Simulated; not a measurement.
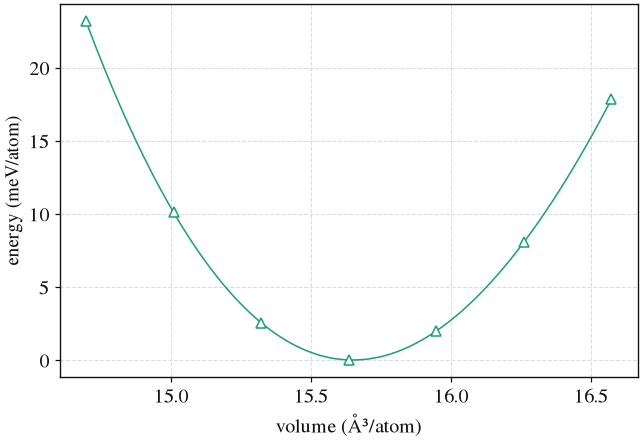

Plotted: energy against volume for TiAl₃, space group I4/mmm (No. 139).

The given structure:
```yaml
crystal:
  lattice:
    - [-1.91111, 1.91111, 4.28067]
    - [1.91111, -1.91111, 4.28067]
    - [1.91111, 1.91111, -4.28067]
  atoms:
    - { symbol: Ti, position: [0.00000, 0.00000, 0.00000] }
    - { symbol: Al, position: [0.25000, 0.75000, 0.50000] }
    - { symbol: Al, position: [0.75000, 0.25000, 0.50000] }
    - { symbol: Al, position: [0.50000, 0.50000, 0.00000] }
```

Computed with an electronic-structure code: plane-wave DFT, no spin polarisation; energies at scaled volumes of the given cell, shape and fractions fixed, counted from the fit's minimum, third-order Birch-Murnaghan fit. Level: r2SCAN.

k mesh 10×10×10; occupations Fermi–Dirac; smearing width 0.05 eV; potentials built-in PAW; wave cutoff 500 eV; density cutoff 2000 eV.

This calculation gives: equilibrium volume 15.65 Å³/atom and bulk modulus 115 GPa.

Now the level changes from r2SCAN to LDA. The second calculation uses wave cutoff 420.0 eV. What happens?

The equilibrium volume falls from 15.65 to 15.14 Å³/atom (−3.3 %) and the bulk modulus hardly changes (115 and 117 GPa).

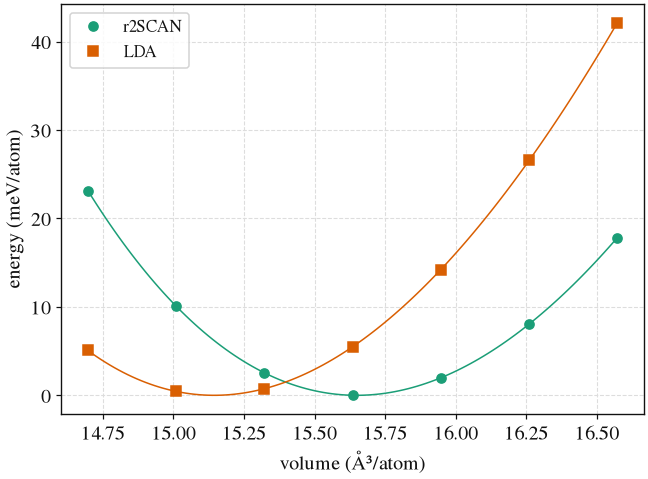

The two results together.

For both, limits of the calculation: the atomic fractions, and in a volume scan the shape, are frozen while scaling, which makes layered, chain and framework solids too stiff.

V0 and the bulk modulus come from third-order Birch–Murnaghan fits.

Wall times with 4 atoms in the input: LDA single point (7 runs), 5.2 to 9.9 s each on one thread; r2SCAN single point (7 runs), 7.4 to 9.8 s each on 2 threads; LDA equation of state, 50 s on one thread; r2SCAN equation of state, 58 s on 2 threads. They ran on Arm Neoverse V2 or Intel Xeon at 2.3 GHz. Each time covers all that its run computed. The hosts were shared, so the times are rough. The program was a development build.
